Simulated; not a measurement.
Run report: Hf$_{3}$N$_{2}$, single-point calculation (part 2 of 2)

Hf$_{3}$N$_{2}$ (R3m, 5 atoms in the cell); DFT PBEsol, scalar-relativistic, plane waves, PAW, no spin polarisation; cutoff 420 eV, 6×6×6 k-mesh, Gaussian smearing of 0.1 eV. The structure derives from a Materials Project entry. It belongs to a series of runs on one base structure; here: input fault: lattice vectors in bohr read as angstrom.

Geometry of the input (Å; fractional positions):
```
3.0123  1.7391  15.0522
-3.0123  1.7391  15.0522
0.0000  -3.4783  15.0522
Hf 0.9991  0.9991  0.9991
Hf 0.7769  0.7769  0.7769
Hf 0.2229  0.2229  0.2229
N  0.3875  0.3875  0.3875
N  0.5025  0.5025  0.5025
```

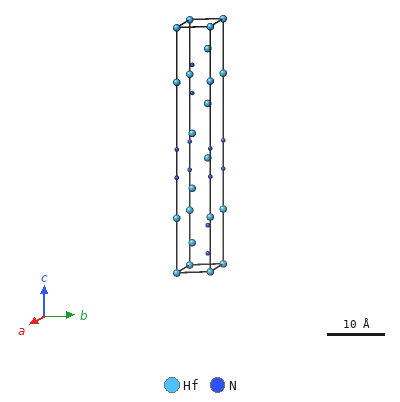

**Figure 1.** The structure as given in the input (ball-and-stick view of the cell 3 times as large as that of the calculation, set on its symmetry axes, seen slightly off an axis). An atom can appear more than once, as a periodic image.

Log, continued:
```
  k-point 31: bands = ["-65.1383", "-64.9303", "-64.9188", "-33.6072", "-33.6072", "-33.5971", "-33.4296", "-33.4270", "-33.4270", "-33.4197", "-33.4185", "-33.4185", "-15.1069", "-15.1065", "-15.0955", "-15.0866", "-15.0866", "-15.0739", "-15.0739", "-14.9061", "-14.8896", "-14.8896", "-14.8883", "-14.8747", "-14.8747", "-14.8747", "-14.8712", "-14.8712", "-14.8665", "-14.8606", "-14.8593", "-14.8593", "-14.8580", "-11.2614", "-11.2560", "-2.3244", "-1.9717", "-1.8186", "-0.3494", "-0.3494", "-0.3084", "-0.3084", "-0.2048", "0.0134", "0.0273", "0.0273", "0.0328", "0.0713", "0.0713", "0.1090", "0.1090", "0.1180", "0.1180"]
Bands: 57, of which v1, the nominal top of the filled ones, is band 44 counted from 1 (43 counted from 0)
Initial density: handed on by an earlier stage of this run
iter 1 solved again at ethr=5.82e-7 eV; its pass at ethr=3.10e-3 eV (dr2=5.12e-4 eV) is discarded
SCF iter   1: F=—  HF=-47517.304586 eV  |F-HF|=—  |Δ(HF+E_count)|=         —  Δρ=1.05e-5  dr2=1.27e-6  ethr=5.82e-7  ⟨swp⟩=4.4  Hψ=11008  notcnv=0
preconditioner: auto → LDOS  [metal: Δε(μ)=0.018 eV  Ē_g=10.885 eV  σ=0.100 eV  W_gap=0.10  n_scr=56 (ndim 8)  ℏωp=13.7 eV  f_vac=0.396  D(μ)=30.29/eV (n_scr^D=328)  β→1.0]
SCF iter   2: F=—  HF=-47517.304751 eV  |F-HF|=—  |Δ(HF+E_count)|=   1.65e-4  Δρ=2.18e-5  dr2=6.59e-6  ethr=1.45e-9  ⟨swp⟩=3.0  Hψ=3444  notcnv=0
SCF iter   3: F=—  HF=-47517.304751 eV  |F-HF|=—  |Δ(HF+E_count)|=   1.12e-7  Δρ=4.99e-6  dr2=2.79e-7  ethr=1.45e-9  ⟨swp⟩=2.0  Hψ=1909  notcnv=0
SCF iter   4: F=—  HF=-47517.304751 eV  |F-HF|=—  |Δ(HF+E_count)|=  8.95e-10  Δρ=4.22e-6  dr2=2.12e-7  ethr=3.17e-10  ⟨swp⟩=1.0  Hψ=1824  notcnv=0
SCF iter   5: F=-47517.304751 eV  HF=-47517.304751 eV  |F-HF|=1.05e-8  |Δ(HF+E_count)|=   4.03e-9  Δρ=1.24e-6  dr2=1.32e-8  ethr=1.14e-10  ⟨swp⟩=3.4  Hψ=5536  notcnv=0
SCF 2 converged in 5 iterations: F = -47517.304751 eV  dr2 = 1.32e-8
```

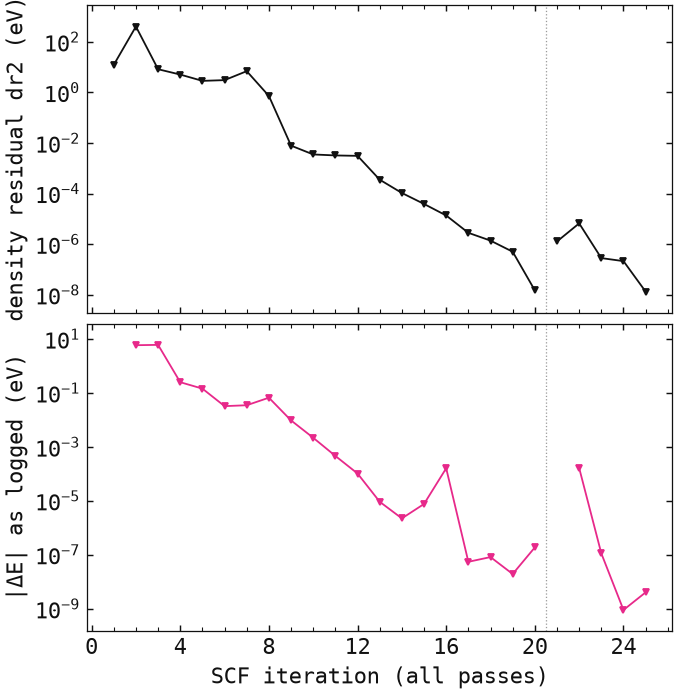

**Figure 2.** Convergence of the self-consistent field: density residual dr2 and size of the energy change against the SCF iteration. The dotted line parts a first SCF on fewer bands from the closing SCF on all bands, which starts from the first one's density. The passes take 20 and 5 iterations.

```
SCF converged after 25 iterations (20 of them on 53 bands)
Free energy (F): -47517.304751 eV
Harris-Foulkes:  -47517.304751 eV  (|F-HF|=1.05e-8)
Internal energy: -47517.153302 eV  (E = F + TS)
E sigma→0 (E₀):  -47517.229026 eV
Entropy (-TS):   -0.151449 eV (-30.290 meV/atom)
Fermi energy:    -0.099891 eV
--- Per-component energies (eV) ---
  E_band       = -1679.579075
  E_kinetic    = 1474.802162
  E_local      = -27759.242939  (includes V_loc(G=0)·N_el)
  E_nonlocal   = -3621.409454
  E_hartree    = 12454.739009
  E_xc         = -978.046610
  E_vxc        = -902.867046  (∫ρ·V_xc dr)
  E_paw        = -20662.510339  (= ΣΔE_a)
  E_vpaw       = 4219.650777  (= ΣTr[D̂ρ^β])
  E_aug_tail   = 0.000146  (compensation charges beyond the density's cutoff)
  E_ewald      = -8429.294749
  E_core_change = 3.809472  (= ΣΔE_core)
  E_smearing   = -0.151449  (= −TS)
  E_closure    = -0.000000  (closes the sum)
  Σ components = -47517.304751   (vs F -47517.304751, Δ=0.00e0)
--- Forces (eV/Å), atoms counted from 1 ---
  atom   1  Hf    -0.00000000     0.00000000     0.82230678
  atom   2  Hf     0.00000000     0.00000000    -0.08637529
  atom   3  Hf    -0.00000000    -0.00000000    -0.88371495
  atom   4  N     -0.00000000     0.00000000    -0.15019964
  atom   5  N     -0.00000000     0.00000000     0.29797499
  max |Σ_I F_I| component: 8.11e-6 eV/Å
--- Stress (GPa, compression-positive) ---
       -3.095083      -0.000000      -0.000000
       -0.000000      -3.095083      -0.000000
       -0.000000      -0.000000      -3.439669
  P = ⅓ Tr σ = -3.2099 GPa (-32.099 kbar)
--- Band table (eV; the first three rows and the last of 32) ---
  k-point 0: bands = ["-65.1382", "-64.9302", "-64.9188", "-33.6071", "-33.6071", "-33.5970", "-33.4295", "-33.4270", "-33.4270", "-33.4197", "-33.4184", "-33.4184", "-15.1068", "-15.1065", "-15.0955", "-15.0865", "-15.0865", "-15.0739", "-15.0739", "-14.9059", "-14.8895", "-14.8895", "-14.8882", "-14.8746", "-14.8746", "-14.8746", "-14.8711", "-14.8711", "-14.8664", "-14.8605", "-14.8593", "-14.8593", "-14.8579", "-11.2614", "-11.2560", "-2.3290", "-1.9562", "-1.8272", "-0.3455", "-0.3455", "-0.3127", "-0.3127", "-0.1394", "-0.1011", "0.0265", "0.0265", "0.0473", "0.0689", "0.0689", "0.0906", "0.0906", "0.1009", "0.1433", "0.1433", "0.2064", "0.3205", "0.3205"]
  k-point 1: bands = ["-65.1382", "-64.9302", "-64.9188", "-33.6071", "-33.6071", "-33.5970", "-33.4295", "-33.4270", "-33.4270", "-33.4197", "-33.4184", "-33.4184", "-15.1068", "-15.1065", "-15.0955", "-15.0865", "-15.0865", "-15.0739", "-15.0739", "-14.9059", "-14.8895", "-14.8895", "-14.8882", "-14.8746", "-14.8746", "-14.8746", "-14.8711", "-14.8711", "-14.8664", "-14.8605", "-14.8593", "-14.8593", "-14.8579", "-11.2605", "-11.2553", "-2.2349", "-1.8836", "-1.7540", "-0.3469", "-0.3358", "-0.3276", "-0.3238", "-0.1945", "-0.1425", "-0.0148", "0.0141", "0.0339", "0.0567", "0.0727", "0.0761", "0.1284", "0.1306", "0.1439", "0.2076", "0.2592", "0.3009", "0.3080"]
  k-point 2: bands = ["-65.1382", "-64.9302", "-64.9188", "-33.6072", "-33.6071", "-33.5970", "-33.4295", "-33.4270", "-33.4270", "-33.4197", "-33.4185", "-33.4184", "-15.1068", "-15.1065", "-15.0955", "-15.0865", "-15.0865", "-15.0739", "-15.0739", "-14.9059", "-14.8895", "-14.8895", "-14.8882", "-14.8746", "-14.8746", "-14.8746", "-14.8711", "-14.8711", "-14.8664", "-14.8605", "-14.8593", "-14.8593", "-14.8579", "-11.2588", "-11.2539", "-2.0088", "-1.7420", "-1.5756", "-0.4029", "-0.3934", "-0.3646", "-0.3108", "-0.1968", "-0.1337", "-0.0551", "-0.0079", "0.0340", "0.0667", "0.1126", "0.1192", "0.1393", "0.1563", "0.1658", "0.1725", "0.2279", "0.2725", "0.3136"]
  k-point 31: bands = ["-65.1382", "-64.9302", "-64.9188", "-33.6071", "-33.6071", "-33.5970", "-33.4295", "-33.4270", "-33.4270", "-33.4197", "-33.4184", "-33.4184", "-15.1068", "-15.1065", "-15.0955", "-15.0865", "-15.0865", "-15.0739", "-15.0739", "-14.9059", "-14.8895", "-14.8895", "-14.8882", "-14.8746", "-14.8746", "-14.8746", "-14.8711", "-14.8711", "-14.8664", "-14.8605", "-14.8593", "-14.8593", "-14.8579", "-11.2614", "-11.2560", "-2.3244", "-1.9717", "-1.8186", "-0.3494", "-0.3494", "-0.3084", "-0.3084", "-0.2048", "0.0134", "0.0273", "0.0273", "0.0328", "0.0714", "0.0714", "0.1090", "0.1090", "0.1179", "0.1180", "0.1180", "0.1997", "0.3065", "0.3065"]
```

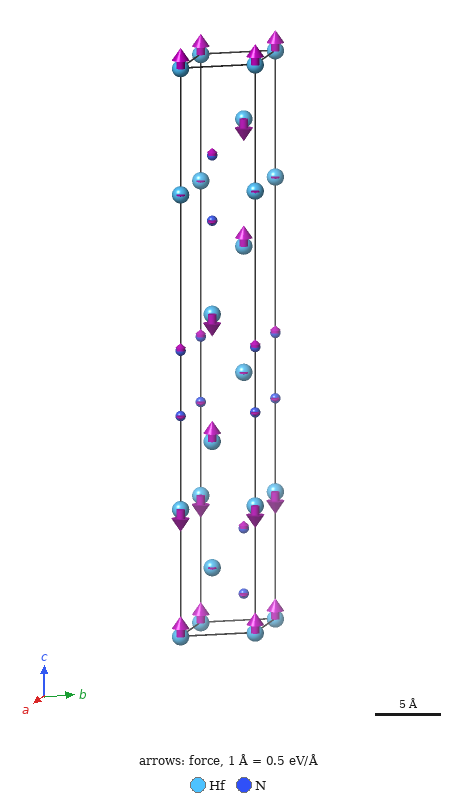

**Figure 3.** Forces on the atoms as pink arrows (ball-and-stick view of the cell 3 times as large as that of the calculation, set on its symmetry axes, seen slightly off an axis). The largest act on Hf3 (0.88 eV/Å); Hf1 (0.82 eV/Å); N5 (0.30 eV/Å). Atoms are counted from 1 in the order of the input and aren't labelled in the picture. The geometry is not a stationary point of this energy.

Summary:

| quantity | value |
| --- | --- |
| outcome | converged |
| space group (tolerance 0.01 Å) | R3m (160) |
| electrons treated | 88 |
| free energy | −47517.3048 eV |
| Fermi energy | −0.100 eV |
| gap on the k-point mesh | none (metallic) |
| pressure | −3.21 GPa |
| largest force (length of the vector) | 0.884 eV/Å |
| hardware | 1 thread of Arm Neoverse V2, 24 GiB of memory available, shared host |
| wall time | 3 min |
| peak memory | 0.94 GiB |

Notes:

Spin–orbit coupling is left out, which matters for Hf.
